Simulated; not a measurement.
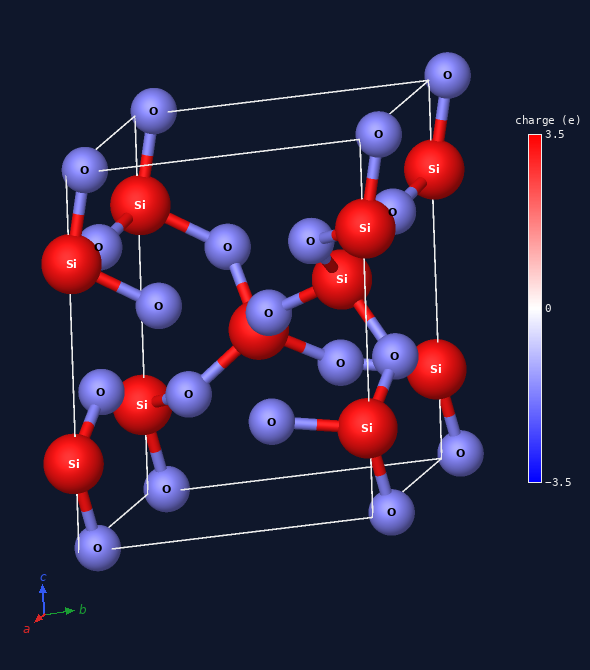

An orthographic ball-and-stick view of the structure, slightly off an axis. One simulation cell is framed, with atoms on its boundary repeated. The atoms of this SiO2 cell are coloured by their Bader charge.

Results below were computed with DFT, PAW plane waves, LDA; the settings were a basis cut at 420 eV, Brillouin-zone sampling on a 5×5×4 mesh, Fermi-Dirac smearing of 0.1 eV, no spin polarisation.

Which way does the charge move?

Answer. Most positive: Si; most negative: O. Charges: about Si +3.2 to +3.3 e; O -1.6 e. The transfer is large, as in an ionic solid.

Origin: a structure as deposited in the Crystallography Open Database, scaled to 102.2 % of the listed volume; unrelaxed. It went into a calculation with the program.

At this level of theory the cell isn't at rest (stretched, at -6 GPa and force components up to 0.7 eV/Å), so its distances can differ from those at equilibrium, the more so the softer the solid.

Timing: the run behind this (12 atoms in its input) took 2.6 min of wall time on one thread (processor not recorded). The program was a development build.
